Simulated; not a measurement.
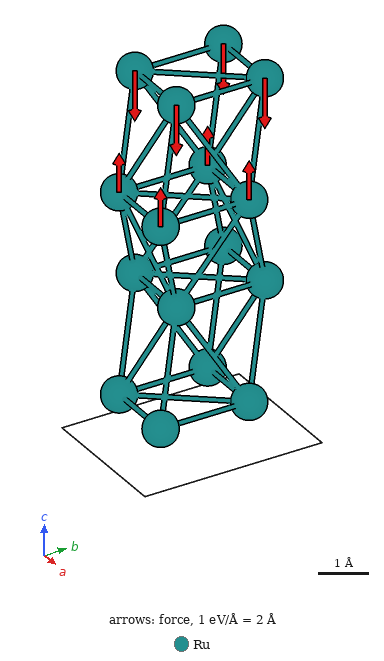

Starting geometry of a slab of composition Ru (cut from the P6_3/mmc phase) with the computed forces as red arrows. Style: ball-and-stick. Shown: the cell of the calculation, outlined in the plane, without the vacuum, slightly off an axis.

Case: clean slab, lower half held. The slab is the (0 0 1) face of Ru. 8 atoms are held fixed.

All numbers below come from DFT PBE+D3(BJ), scalar-relativistic, plane waves, PAW.

Input
```yaml
crystal:
  lattice:
    - [5.39518955, 0.0, 0.0]
    - [-2.697594775, 4.6723712085, 0.0]
    - [0.0, 0.0, 23.3987269957]
  atoms:
    - { symbol: Ru, position: [0.3333333333, 0.1666666667, 0.3632676257] }
    - { symbol: Ru, position: [0.3333333333, 0.6666666667, 0.3632676257] }
    - { symbol: Ru, position: [0.8333333333, 0.1666666667, 0.3632676257] }
    - { symbol: Ru, position: [0.8333333333, 0.6666666667, 0.3632676257] }
    - { symbol: Ru, position: [0.1666666667, 0.3333333333, 0.4544225419] }
    - { symbol: Ru, position: [0.1666666667, 0.8333333333, 0.4544225419] }
    - { symbol: Ru, position: [0.6666666667, 0.3333333333, 0.4544225419] }
    - { symbol: Ru, position: [0.6666666667, 0.8333333333, 0.4544225419] }
    - { symbol: Ru, position: [0.3333333333, 0.1666666667, 0.5455774581] }
    - { symbol: Ru, position: [0.3333333333, 0.6666666667, 0.5455774581] }
    - { symbol: Ru, position: [0.8333333333, 0.1666666667, 0.5455774581] }
    - { symbol: Ru, position: [0.8333333333, 0.6666666667, 0.5455774581] }
    - { symbol: Ru, position: [0.1666666667, 0.3333333333, 0.6367323743] }
    - { symbol: Ru, position: [0.1666666667, 0.8333333333, 0.6367323743] }
    - { symbol: Ru, position: [0.6666666667, 0.3333333333, 0.6367323743] }
    - { symbol: Ru, position: [0.6666666667, 0.8333333333, 0.6367323743] }
basis:
  ecutwfc: 420
kpoints:
  mp_grid: { grid: [6, 6, 1] }
hamiltonian:
  xc: pbe
  dispersion: d3bj
scf:
  occupations: { method: gaussian, width: 0.1 }
output:
  forces: true
  eigenvalues: true
  write_density: true
  write_potential: true
  elf: true
  volumetric_format: npy
relax:
  adjacent_minimum: "off"
  f_tol: 0.03
  max_steps: 70
  constraints: [{ sites: [0, 1, 2, 3, 4, 5, 6, 7] }]
efield:
  axis: 3
  dipole_correction: true
  ramp_width: 0.04
```

Command:
```bash
dft run input.yaml --threads 4 --pin off --max-ram 10240MiB --backend cpu --events-out ev --progress --plain --runs-dir out
```

> What follows when this structure is relaxed?

It isn't relaxed: the largest force vector, on Ru atoms, is 0.54 eV/Å. The final displacements follow the starting forces only in part (cosine between the two patterns 0.75). The largest moves, 0.060 Å, are those of Ru13, Ru14, Ru15 and Ru16. Ru13 goes along the normal (−c). The cell doesn't change. Near-neighbour distances that change, for instance: Ru10–Ru13 2.641 → 2.596 Å. The energy falls by 63.0 meV per cell of the calculation in 2 accepted moves (3 points after the start). The largest force component left free by the constraints goes from 0.54 to 0.016 eV/Å. 1 step only repeated the SCF at the same geometry.

Timing: a run of the PBE+D3(BJ) relaxation behind this (16 atoms in its input) needed 2.3 min of wall time on 4 threads of Arm Neoverse N1, with a peak memory of 2 GiB. The host was shared with other jobs. The program was a development build.
